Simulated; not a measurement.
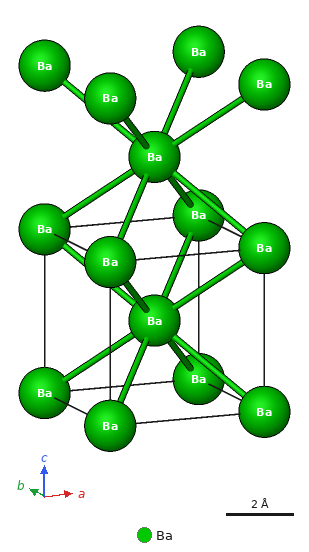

The starting point is a symmetric starting cell of Ba. Style: ball-and-stick. Shown: the conventional cell (2 times the calculation's cell), repeated 1 × 1 × 2 with one cell outlined, slightly off an axis. Lengths and directions refer to the drawn axes.

Theory: DFT PBE, scalar-relativistic, plane waves, PAW. Set-up: plane-wave cutoff 420 eV; k-point mesh 12 × 12 × 12; occupations gaussian; smearing width 0.1 eV; no spin polarisation.

The variant: All lengths are scaled by −1.5 % (volume −4.6 %), the atoms keeping their fractional coordinates. No relaxation follows. The starting cell wasn't computed here and needn't be at equilibrium, so the pressure needn't be due to the change alone.

### Predict the response.

Some distances before and after: Ba–Ba 4.330 → 4.263 Å. The space group stays Im-3m (No. 229). The pressure is 0.5 GPa (not all of it need come from the change, since the unchanged cell can be under pressure at this level too). All forces vanish by symmetry.

Drawn alike, the variant:

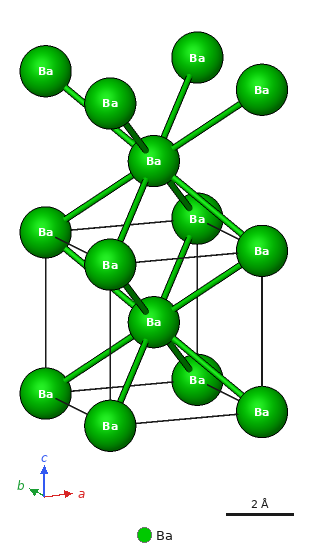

Run time: the PBE single point behind this needed 1.8 s of wall time on one thread of Intel Xeon 6975P-C (Granite Rapids), with a peak memory of 0.39 GiB. The command was `dft run input.yaml --threads 1 --pin off --max-ram 1331MiB --backend cpu --events-out ev --progress --plain --runs-dir out`. The host was shared, so the time is rough. The program was a development build.
